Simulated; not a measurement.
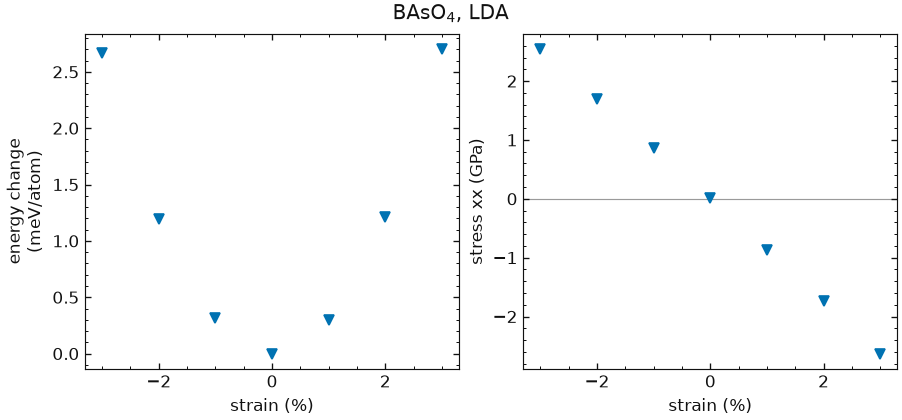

The plot gives the computed energy change and stress xx against strain for BAsO₄, space group I-4 (No. 82).

Starting cell:
```
CELL_PARAMETERS angstrom
4.43860 0.00000 0.00000
0.00000 4.43860 0.00000
0.00000 0.00000 6.74172
ATOMIC_POSITIONS crystal
B 0.00000 0.50000 0.25000
B 0.50000 0.00000 0.75000
As 0.00000 0.00000 0.00000
As 0.50000 0.50000 0.50000
O 0.16318 0.27724 0.13278
O 0.77724 0.33682 0.36722
O 0.83682 0.72276 0.13278
O 0.22276 0.66318 0.36722
O 0.66318 0.77724 0.63278
O 0.27724 0.83682 0.86722
O 0.33682 0.22276 0.63278
O 0.72276 0.16318 0.86722
```

Calculation: energy, stress and cell of a relaxed crystal along a series of strains, atoms and what the cell freedom names relaxed within the symmetry; stress is positive in compression; plane waves with PAW datasets, Γ-centred k mesh; energies extrapolated to zero smearing. Level: LDA, no spin polarisation.

- wave cutoff: 420 eV
- k mesh: 6×6×4
- occupations: Gaussian
- smearing width: 0.02 eV
- strain kind: uniaxial along a
- cell freedom: lengths b and c free, angles held

> At which strain is the energy change least?

The lowest computed point is at strain 0 % (0.00 meV/atom), and no other minimum shows.

> Read off the course of the stress xx.

It falls from 2.54 GPa at strain −3 % to −2.63 GPa at 3 %, and changes sign near 0 %.

The computed values:

| strain (%) | energy change (meV/atom) | stress xx (GPa) |
| --- | --- | --- |
| −3 | 2.67 | 2.54 |
| −2 | 1.19 | 1.70 |
| −1 | 0.32 | 0.86 |
| 0 | 0.00 | 0.01 |
| 1 | 0.30 | −0.87 |
| 2 | 1.21 | −1.74 |
| 3 | 2.70 | −2.63 |

Wall-clock times with 12 atoms in the input: LDA single point, 22 s on one thread of Arm Neoverse V1; LDA cell relaxation (6 runs), 4.1 to 5.9 min each on one thread of Intel Xeon at 2.7 GHz. Launch command: `dft run input.yaml --threads 1 --pin off --max-ram 2560MiB --backend cpu --events-out ev --progress --plain --runs-dir out`. Each time covers all that its run computed. The hosts were shared, so the times are rough. The program was a development build.
